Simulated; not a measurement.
The structure in question:

```cif
data_structure
_symmetry_space_group_name_H-M 'P 63/m m c'
_symmetry_Int_Tables_number 194
_cell_length_a 4.0787
_cell_length_b 4.0787
_cell_length_c 18.2159
_cell_angle_alpha 90.000
_cell_angle_beta 90.000
_cell_angle_gamma 120.000
_cell_volume 262.44
loop_
_atom_site_label
_atom_site_type_symbol
_atom_site_symmetry_multiplicity
_atom_site_Wyckoff_symbol
_atom_site_fract_x
_atom_site_fract_y
_atom_site_fract_z
_atom_site_occupancy
In1 In 4 f 0.33333 0.66667 0.17247 1
Se1 Se 4 f 0.33333 0.66667 0.60232 1
```

**Before looking at a picture, describe the arrangement of atoms.**

This is InSe. Its lattice is primitive hexagonal, its space group P6_3/mmc (No. 194). One cell contains 4 In, 4 Se, 8 atoms in all. Each In atom has three Se and one In in a distorted tetrahedral arrangement (2.68 Å to Se, 2.82 Å to In) around it. The coordination shell of Se holds three In in a trigonal pyramidal arrangement at 2.68 Å. The contacts within bonding distance build InSe layers parallel to (001).

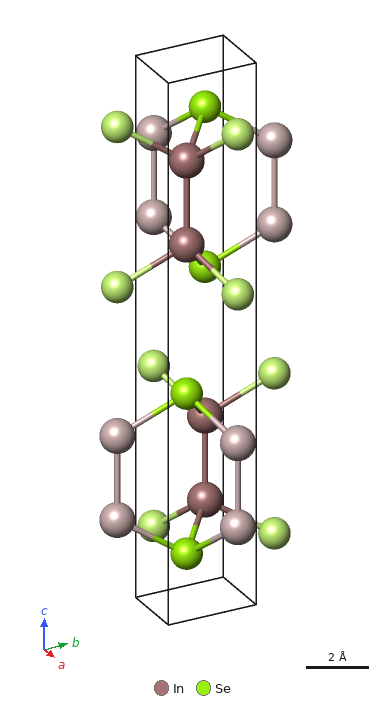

The figure gives a ball-and-stick picture of the atoms, viewed slightly off an axis. The wireframe shows the conventional unit cell. The first bonded neighbours in the surrounding cells are also shown, in fainter colours.

It goes back to a structure based on an entry of the Crystallography Open Database. It was relaxed at fixed volume with DFT PBE, scalar-relativistic, plane waves, PAW.

Time and hardware: a run of the PBE fixed-volume relaxation behind this (8 atoms in its input) took 3.9 min of wall time on one thread of Intel Xeon Platinum 8375C (Ice Lake), with a peak memory of 0.89 GiB. Command: `dft run input.yaml --threads 1 --pin off --max-ram 2560MiB --backend cpu --events-out ev --progress --plain --runs-dir out`. The host was shared with other jobs. The program was a development build.
